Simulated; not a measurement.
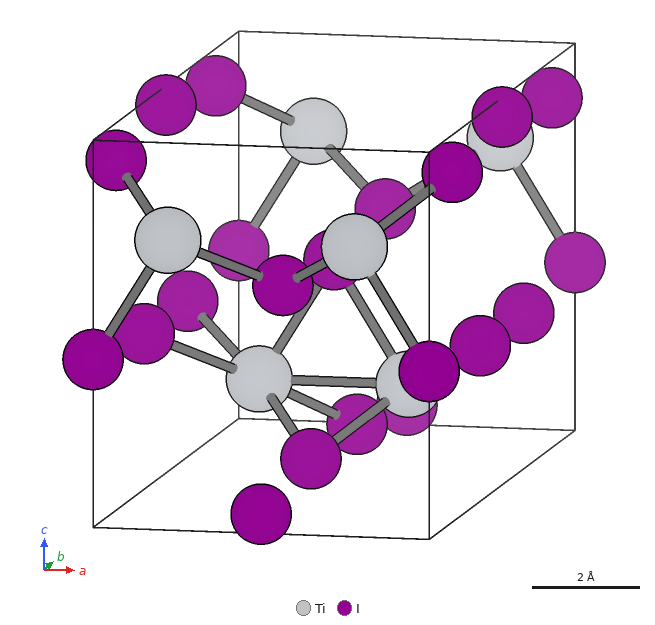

A ball-and-stick rendering, viewed slightly off an axis. The conventional unit cell is outlined; an atom on or near a face, edge or corner is repeated at each equivalent position.

The composition is TiI₃.

**Which atoms are bonded to I?**

Two Ti in a bent arrangement at about 2.7 to 2.9 Å.

**In how many dimensions do the bonds extend?**

The bonds build TiI3 chains along [100].

The starting point was a structure listed in the Materials Project. Earlier steps of the study may have refined or changed the cell and positions. It went into a calculation with the program.

Run time: the PBE+D3(BJ) single point behind this (16 atoms in its input) took 1.7 min of wall time on one thread of Arm Neoverse V2, with a peak memory of 1.5 GiB. The host was shared with other jobs. The program was a development build.
